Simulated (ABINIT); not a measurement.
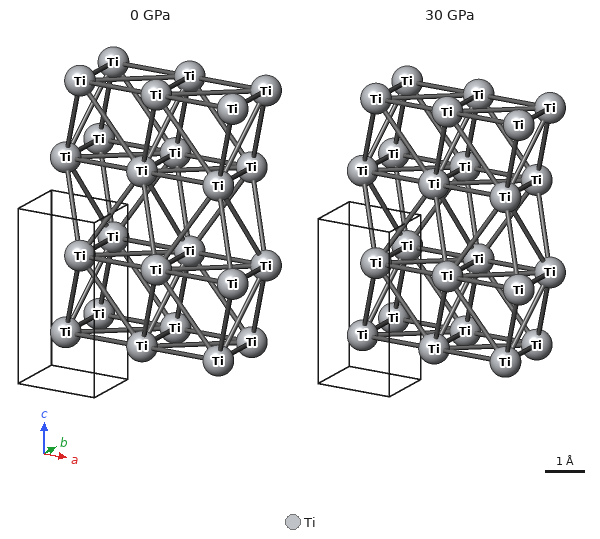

A crystal of Ti (set up in P6_3/mmc), relaxed (cell and atoms) at several target pressures. The picture shows the first and the last member. The picture is a ball-and-stick view of the cell of the calculation, repeated 3 × 2 × 2 with one cell outlined, seen slightly off an axis.

Computed with ABINIT 10.8.3: PBE, JTH PAW PBE v2.0. Settings: plane-wave cutoff 408.2 eV; k-point mesh 10 × 10 × 6; occupations fermi-dirac; smearing width 0.05 eV; no spin polarisation.

```json
{"pressure (GPa)": "0", "volume (Å³/atom)": "17.436", "a (Å)": "2.943", "c (Å)": "4.649"}
{"pressure (GPa)": "5", "volume (Å³/atom)": "?", "a (Å)": "?", "c (Å)": "?"}
{"pressure (GPa)": "10", "volume (Å³/atom)": "16.116", "a (Å)": "2.868", "c (Å)": "4.526"}
{"pressure (GPa)": "20", "volume (Å³/atom)": "15.135", "a (Å)": "2.805", "c (Å)": "4.442"}
{"pressure (GPa)": "30", "volume (Å³/atom)": "14.358", "a (Å)": "2.754", "c (Å)": "4.373"}
```

### Fill in the missing row.

Murnaghan's form V = V₀(1 + B′P/B₀)^(−1/B′), with V₀ = 17.436 Å³ from the row at zero pressure, fits the other rows with B₀ = 112 GPa and B′ = 3.15 (largest miss 0.002 Å³). At 5 GPa it gives 17.436 × (1 + 3.15 × 5/112)^(−1/3.15) = 16.723 Å³ per atom. The calculation gives 16.725 Å³/atom (a = 2.903 Å, c = 4.583 Å). The estimate is 0.002 Å³/atom too low. From the first member to the last: Ti–Ti 2.943 → 2.754 Å, Ti–Ti 2.879 → 2.703 Å.

The whole series:

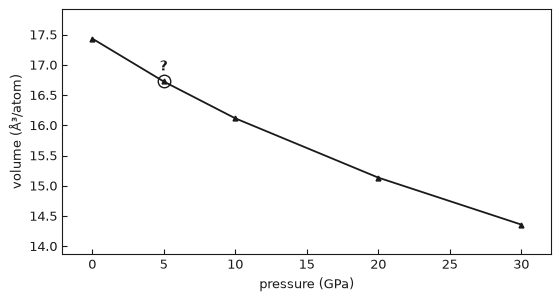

Each member starts from this one structure; whether another phase lies lower wasn't checked.

Timing: 5 timed runs behind this (PBE cell relaxation; inputs of 2 atoms) took 73 s to 2 min of wall time each (median 91 s), on one thread of Arm Neoverse V2. Launch command: `abinit run.abi > log 2>&1`. The hosts were shared with other jobs.
